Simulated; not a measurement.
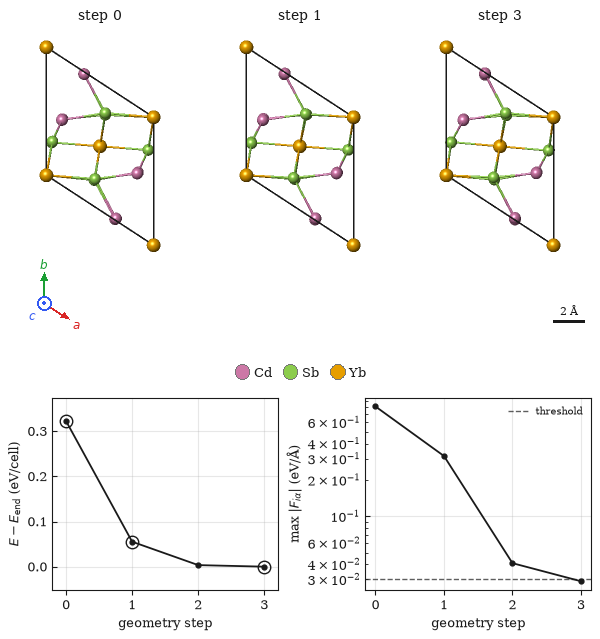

Frames of a relaxation of a defect cell of composition Yb₃Cd₈Sb₈, marked on the history of the run. The picture is a ball-and-stick view of the cell of the calculation, seen along the c axis.

Atoms near the defect were shaken at random by about 0.05 Å in each direction, so part of the fall in energy undoes that.

Theory: DFT r2SCAN, scalar-relativistic, plane waves, PAW. Set-up: plane-wave cutoff 500 eV; k-point mesh 3 × 3 × 3; occupations gaussian; smearing width 0.05 eV; no spin polarisation; atoms relaxed in a fixed cell; force threshold 0.03 eV/Å; at most 40 steps.

What happens along the run?

Answer. The largest move is that of a Sb atom, 0.15 Å along [−3 1 −1]. Largest moves by element: Sb 0.15 Å, Cd 0.14 Å, Yb 0.02 Å. The lattice vectors keep their values. Near-neighbour distances that change, for instance: Cd–Sb 3.078 → 2.881 Å, Cd–Sb 2.752 → 2.880 Å, Sb–Yb 3.340 → 3.216 Å, Cd–Sb 2.774 → 2.880 Å. Among the angles between lasting bonds that change: Cd–Sb–Cd 110.0° → 103.4°, Cd–Sb–Cd 105.8° → 112.2°, Cd–Sb–Cd 69.4° → 63.8°. Over 3 geometry steps the energy falls by 0.322 eV per cell of the calculation. The largest force component goes from 0.81 to 0.029 eV/Å. From step 0 to 1: a Sb atom moves most (0.19 Å), energy −0.267 eV per cell of the calculation. From step 1 to 3: a Sb atom moves most (0.08 Å), energy −55.3 meV per cell of the calculation.

```json
{"step": "0", "E − E(0), meV/atom": "0.00", "largest force component, eV/Å": "0.8104"}
{"step": "1", "E − E(0), meV/atom": "-14.06", "largest force component, eV/Å": "0.3151"}
{"step": "2", "E − E(0), meV/atom": "-16.79", "largest force component, eV/Å": "0.0408"}
{"step": "3", "E − E(0), meV/atom": "-16.97", "largest force component, eV/Å": "0.0289"}
```

Limits of the set-up: 4f states are treated without a Hubbard U.

Cost: the r2SCAN relaxation behind this (19 atoms in its input) needed 7.1 min on 8 threads of Arm Neoverse V2, with a peak memory of 7 GiB. Launch command: `dft run input.yaml --threads 8 --pin off --max-ram 14336MiB --backend cpu --events-out ev --progress --plain --runs-dir out`. The host was shared, so the time is rough. The program was a development build.
